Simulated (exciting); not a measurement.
# CuPd (Cmmm) in exciting: reference runs

Reference runs on CuPd: the cell as given.

Program: exciting sodium. These are calculated values, not measurements. Logs are shortened: lines on timing, memory, paths and dates and some standing lists are left out, and cuts for length are marked.

**1. The structure**

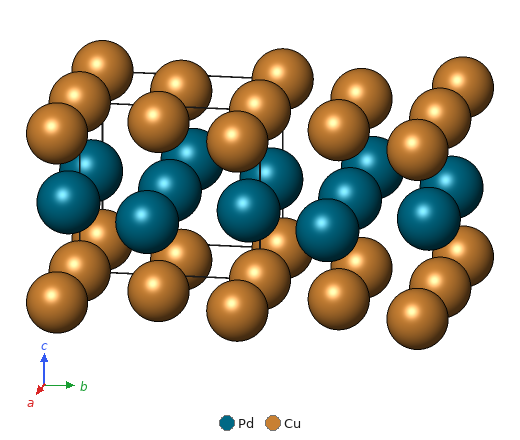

The structure, seen slightly off an axis (palladium blue, copper orange).

The cell comes from a database or a generator and needn't be the stable form of this composition.

**2. Single point, PBEsol**

Contents of input.xml:

```xml
<input>
  <title>CuPd</title>
  <structure speciespath="./" tshift="false">
    <crystal scale="1">
      <basevect>2.867332471500 -4.151671604019 0.000000000000</basevect>
      <basevect>2.867332471500 4.151671604019 0.000000000000</basevect>
      <basevect>0.000000000000 0.000000000000 7.914171120207</basevect>
    </crystal>
    <species speciesfile="Pd.xml" rmt="2.3">
      <atom coord="0.500000000000 0.500000000000 0.500000000000"/>
    </species>
    <species speciesfile="Cu.xml" rmt="2">
      <atom coord="0.000000000000 0.000000000000 0.000000000000"/>
    </species>
  </structure>
  <groundstate do="fromscratch" ngridk="11 11 7" rgkmax="9" gmaxvr="14" lmaxapw="10" lmaxmat="10" lmaxvr="8" xctype="GGA_PBE_SOL" stype="Fermi Dirac" swidth="0.00183747" nempty="18" ValenceRelativity="iora*" epsengy="1e-05" epspot="1e-05" maxscl="60" tforce="true" outputlevel="normal"/>
  <properties>
    <chargedensityplot>
      <plot3d>
        <box grid="14 14 21">
          <origin coord="0 0 0"/>
          <point coord="1 0 0"/>
          <point coord="0 1 0"/>
          <point coord="0 0 1"/>
        </box>
      </plot3d>
    </chargedensityplot>
    <elfplot>
      <plot3d>
        <box grid="14 14 21">
          <origin coord="0 0 0"/>
          <point coord="1 0 0"/>
          <point coord="0 1 0"/>
          <point coord="0 0 1"/>
        </box>
      </plot3d>
    </elfplot>
    <exccplot>
      <plot3d>
        <box grid="14 14 21">
          <origin coord="0 0 0"/>
          <point coord="1 0 0"/>
          <point coord="0 1 0"/>
          <point coord="0 0 1"/>
        </box>
      </plot3d>
    </exccplot>
  </properties>
</input>
```

Potentials or basis: all-electron LAPW+lo, shipped species files, valence relativity iora*.

The run is started by

```console
$ OMP_NUM_THREADS=1 exciting_smp
```

INFO.OUT:

```text
================================================================================
EXCITING SODIUM started
[... 10 lines left out ...]

 Lattice vectors (cartesian) :
      2.8673324715     -4.1516716040      0.0000000000
      2.8673324715      4.1516716040      0.0000000000
      0.0000000000      0.0000000000      7.9141711202

 Reciprocal lattice vectors (cartesian) :
      1.0956499411     -0.7567054799      0.0000000000
      1.0956499411      0.7567054799     -0.0000000000
     -0.0000000000      0.0000000000      0.7939157761

 Unit cell volume                           :     188.4241126037
 Brillouin zone volume                      :       1.3164462341

 Species :    1 (Pd)
     parameters loaded from                 :    Pd.xml
     name                                   :    palladium
     nuclear charge                         :     -46.00000000
     electronic charge                      :      46.00000000
     atomic mass                            :  193991.79260000
     muffin-tin radius                      :       2.30000000
     # of radial points in muffin-tin       :     350

     atomic positions (lattice) :
       1 :   0.50000000  0.50000000  0.50000000

 Species :    2 (Cu)
     parameters loaded from                 :    Cu.xml
     name                                   :    copper
     nuclear charge                         :     -29.00000000
     electronic charge                      :      29.00000000
     atomic mass                            :  115837.27170000
     muffin-tin radius                      :       2.00000000
     # of radial points in muffin-tin       :     350

     atomic positions (lattice) :
       1 :   0.00000000  0.00000000  0.00000000

 Total number of atoms per unit cell        :       2

 Spin treatment                             :    spin-unpolarised

 Number of Bravais lattice symmetries       :       8
 Number of crystal symmetries               :       8

 k-point grid                               :      11   11    7
 Total number of k-points                   :     144
 k-point set is reduced with crystal symmetries

 R^MT_min * |G+k|_max (rgkmax)              :       9.00000000
 Species with R^MT_min                      :       2 (Cu)
 Maximum |G+k| for APW functions            :       4.50000000
 Maximum |G| for potential and density      :      14.00000000

 G-vector grid sizes                        :      24    24    36
 Total number of G-vectors                  :    8733

 Maximum angular momentum used for
     APW functions                          :      10
     computing H and O matrix elements      :      10
     potential and density                  :       8
     inner part of muffin-tin               :       2

 Total nuclear charge                       :     -75.00000000
 Total electronic charge                    :      75.00000000
 Total core charge                          :      40.00000000
 Total valence charge                       :      35.00000000

 Number of empty states                     :      18
 Total number of valence states             :      36

 Maximum Hamiltonian size                   :     324
 Maximum number of plane-waves              :     299
 Total number of local-orbitals             :      25

 Exchange-correlation type                  :      22
     PBEsol, Phys. Rev. Lett. 100, 136406 (2008)
     Generalised gradient approximation (GGA)

 Smearing scheme                            :    Fermi-Dirac
 Smearing width                             :       0.00183747

 Using multisecant Broyden potential mixing
[... 16 lines left out ...]
+ SCF iteration number :    1                                                  +
++++++++++++++++++++++++++++++++++++++++++++++++++++++++++++++++++++++++++++++++
 Total energy                               :     -6667.09118989
 _______________________________________________________________
 Fermi energy                               :         0.36770861
 Kinetic energy                             :      6966.32521736
 Coulomb energy                             :    -13426.51536982
 Exchange energy                            :      -202.53301007
 Correlation energy                         :        -4.36802735

 DOS at Fermi energy (states/Ha/cell)       :        53.42217707

 Electron charges :
     core                                   :        40.00000000
     core leakage                           :         0.00157188
     valence                                :        35.00000000
     interstitial                           :         4.10235641
     charge in muffin-tin spheres :
                  atom     1    Pd          :        43.60725169
                  atom     2    Cu          :        27.29039191
     total charge in muffin-tins            :        70.89764359
     total charge                           :        75.00000000

++++++++++++++++++++++++++++++++++++++++++++++++++++++++++++++++++++++++++++++++
+ SCF iteration number :    2                                                  +
++++++++++++++++++++++++++++++++++++++++++++++++++++++++++++++++++++++++++++++++
 Total energy                               :     -6698.24576213
 _______________________________________________________________
 Fermi energy                               :         0.30900699
 Kinetic energy                             :      6948.90093299
 Coulomb energy                             :    -13439.32295752
 Exchange energy                            :      -203.45093727
 Correlation energy                         :        -4.37280033

 DOS at Fermi energy (states/Ha/cell)       :        47.15730347

 Electron charges :
     core                                   :        40.00000000
     core leakage                           :         0.00149168
     valence                                :        35.00000000
     interstitial                           :         3.47212994
     charge in muffin-tin spheres :
                  atom     1    Pd          :        44.49386581
                  atom     2    Cu          :        27.03400425
     total charge in muffin-tins            :        71.52787006
     total charge                           :        75.00000000
[... 470 lines left out ...]
++++++++++++++++++++++++++++++++++++++++++++++++++++++++++++++++++++++++++++++++
+ SCF iteration number :   19                                                  +
++++++++++++++++++++++++++++++++++++++++++++++++++++++++++++++++++++++++++++++++
 Total energy                               :     -6698.30995515
 _______________________________________________________________
 Fermi energy                               :         0.30108400
 Kinetic energy                             :      6949.01946587
 Coulomb energy                             :    -13439.35456145
 Exchange energy                            :      -203.60099621
 Correlation energy                         :        -4.37386336

 DOS at Fermi energy (states/Ha/cell)       :        33.64534316

 Electron charges :
     core                                   :        40.00000000
     core leakage                           :         0.00146393
     valence                                :        35.00000000
     interstitial                           :         3.39604054
     charge in muffin-tin spheres :
                  atom     1    Pd          :        44.29785148
                  atom     2    Cu          :        27.30610798
     total charge in muffin-tins            :        71.60395946
     total charge                           :        75.00000000

 RMS change in effective potential (target) :  0.279988E-08  ( 0.100000E-04)
 Absolute change in total energy   (target) :  0.569167E-06  ( 0.100000E-04)
 Charge distance                   (target) :  0.970538E-09  ( 0.100000E-04)
 Abs. change in max-nonIBS-force   (target) :   0.00000      ( 0.500000E-04)

++++++++++++++++++++++++++++++++++++++++++++++++++++++++++++++++++++++++++++++++
| Convergency criteria checked for the last 2 iterations                       +
| Convergence targets achieved. Performing final SCF iteration                 +
++++++++++++++++++++++++++++++++++++++++++++++++++++++++++++++++++++++++++++++++
 Total energy                               :     -6698.30995480
 _______________________________________________________________
 Fermi energy                               :         0.30108400
 Kinetic energy                             :      6949.01946605
 Coulomb energy                             :    -13439.35456129
 Exchange energy                            :      -203.60099620
 Correlation energy                         :        -4.37386336

 DOS at Fermi energy (states/Ha/cell)       :        33.64534401

 Electron charges :
     core                                   :        40.00000000
     core leakage                           :         0.00146393
     valence                                :        35.00000000
     interstitial                           :         3.39604055
     charge in muffin-tin spheres :
                  atom     1    Pd          :        44.29785147
                  atom     2    Cu          :        27.30610798
     total charge in muffin-tins            :        71.60395945
     total charge                           :        75.00000000

++++++++++++++++++++++++++++++++++++++++++++++++++++++++++++++++++++++++++++++++
+ Self-consistent loop stopped                                                 +
++++++++++++++++++++++++++++++++++++++++++++++++++++++++++++++++++++++++++++++++
 STATE.OUT is written

--------------------------------------------------------------------------------
- Writing atomic positions and forces                                          -
--------------------------------------------------------------------------------

 Atomic positions (lattice) :
 atom     1  Pd  :     0.50000000    0.50000000    0.50000000
 atom     2  Cu  :     0.00000000    0.00000000    0.00000000

 Total atomic forces including IBS (cartesian) :
 atom     1  Pd  :     0.00000000    0.00000000    0.00000000
 atom     2  Cu  :     0.00000000    0.00000000    0.00000000

 Atomic force components including IBS (cartesian) :
 atom     1  Pd  :     0.00000000    0.00000000    0.00000000   HF force
                 :     0.00000000    0.00000000    0.00000000   core correction
                 :     0.00000000    0.00000000    0.00000000   IBS correction
 atom     2  Cu  :     0.00000000    0.00000000    0.00000000   HF force
                 :     0.00000000    0.00000000    0.00000000   core correction
                 :     0.00000000    0.00000000    0.00000000   IBS correction

********************************************************************************
* Groundstate module stopped                                                   *
********************************************************************************

--------------------------------------------------------------------------------
- CAUTION! Warnings have been written in file WARNING.OUT !                    -
--------------------------------------------------------------------------------
================================================================================
| EXCITING SODIUM stopped                                                      =
================================================================================
```

It took 13 min on 1 thread of Intel Xeon at 2.50GHz (Skylake/Cascade Lake), shared host; peak memory 0.14 GiB.

Results:

| Item | Value |
| --- | --- |
| Free energy | -182270.3095 eV |
| Band gap on the k mesh | none (metal or under the smearing width) |
| All electrons inside the program's atomic spheres | Pd 44.30; Cu 27.31 (radii Pd 2.3, Cu 2.0 bohr) |

The maps below are laid out on the conventional cell.

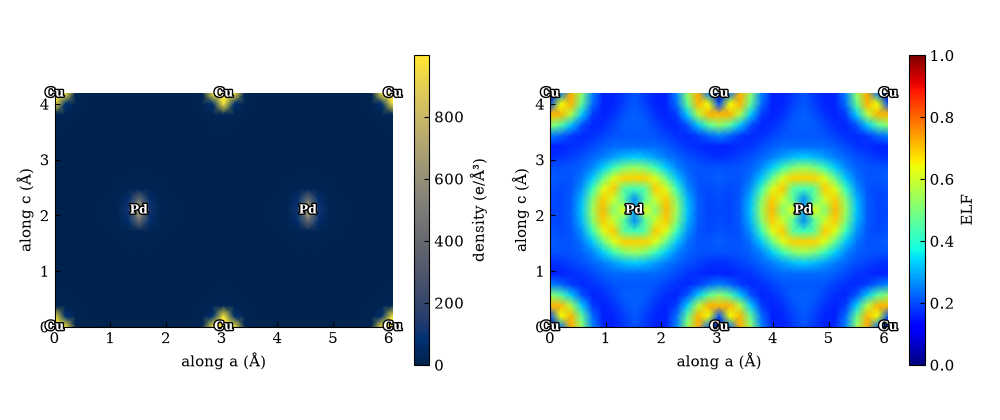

Density (left) and ELF (right) in the ac plane at y = 0.000 (fractional), which holds Pd and Cu. Only atoms in the plane are labelled; the density scale stops at 998.06 e/Å³.

Caveat: the log's total energy holds no entropy term; the free energy is that total less TS from the occupations.
